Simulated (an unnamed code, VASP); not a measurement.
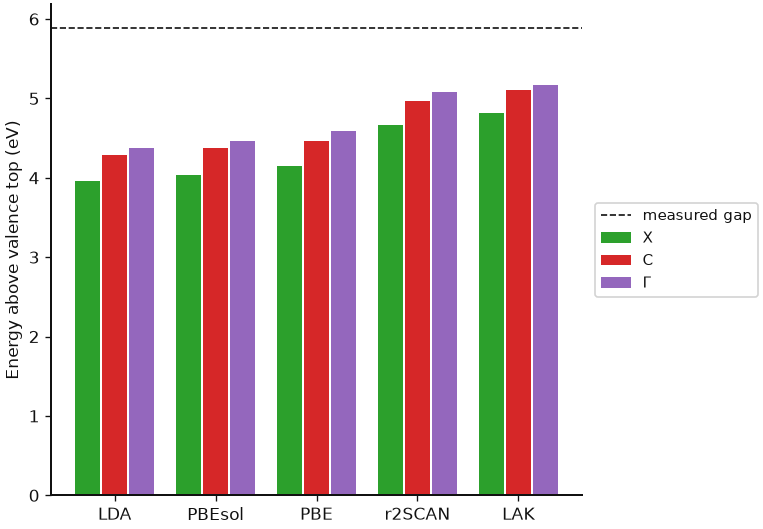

Lowest conduction level at each named k point, counted from the valence-band top at Γ, by several methods on one cell of monoclinic HfO₂, space group P2_1/c, 12 atoms in the cell; a = 5.12 Å, b = 5.19 Å, c = 5.28 Å, α = 90.00°, β = 99.35°, γ = 90.00°. All runs are without spin-orbit coupling and carry no moments. In reduced coordinates of the cell that was run, X is (−0.5, 0, 0) and C is (−0.5, 0, 0.5). The cell is at 6 GPa in PBE. The dashed line is the measured gap, 5.89 eV (arXiv:2311.06939).

Q: How far does each method lie from the measured gap?

A: The misses are −1.93 eV for LDA, −1.85 eV for PBEsol, −1.74 eV for PBE, −1.23 eV for r2SCAN and −1.07 eV for LAK. LAK is closest on these settings. The measured value also holds zero-point and thermal shifts and spin-orbit coupling, which these runs lack.

Q: How do the methods rank at X?

A: From low to high: LDA 3.96, PBEsol 4.04, PBE 4.15, r2SCAN 4.66, LAK 4.82 eV.

Q: Do the methods agree on which of these conduction levels is lowest?

A: Yes: all put it at X.

| method | program | X (eV) | C (eV) | Γ (eV) |
| --- | --- | --- | --- | --- |
| LDA | unnamed code | 3.96 | 4.29 | 4.38 |
| PBEsol | unnamed code | 4.04 | 4.37 | 4.47 |
| PBE | unnamed code | 4.15 | 4.47 | 4.59 |
| r2SCAN | unnamed code | 4.66 | 4.97 | 5.08 |
| LAK | VASP | 4.82 | 5.11 | 5.17 |

Settings. LDA: unnamed-code PAW, 4×4×4 k mesh, 420 eV cutoff, Fermi-Dirac smearing of 0.05 eV (unnamed code). PBEsol: unnamed-code PAW, 4×4×4 k mesh, 420 eV cutoff, Fermi-Dirac smearing of 0.05 eV (unnamed code). PBE: unnamed-code PAW, 4×4×4 k mesh, 420 eV cutoff, Fermi-Dirac smearing of 0.05 eV (unnamed code). r2SCAN: unnamed-code PAW, 4×4×4 k mesh, 500 eV cutoff, Fermi-Dirac smearing of 0.05 eV (unnamed code). LAK: VASP PAW PBE potentials, release 64 (Hf_pv, O), 4×4×4 k mesh, 520 eV cutoff, Fermi-Dirac smearing of 0.05 eV (VASP 6.6.1).

These are five of the 12 methods that were run on this cell. The runs come from different programs, which adds differences of its own. Spin-orbit coupling is left out, which matters for Hf. LDA, PBEsol, r2SCAN and LAK: the PAW data sets were made with another functional. LDA, GGA and most meta-GGA functionals understate gaps.

Wall times: r2SCAN band structure in the unnamed code, 12 s on 4 threads; PBE single point in the unnamed code, 12 s on 2 threads; LDA band structure in the unnamed code, 29 s on 4 threads; PBEsol band structure in the unnamed code, 30 s on 4 threads. They ran on various AMD EPYC, Arm Neoverse and Intel Xeon processors. The hosts were shared, so the times are rough. The unnamed code was a development build.
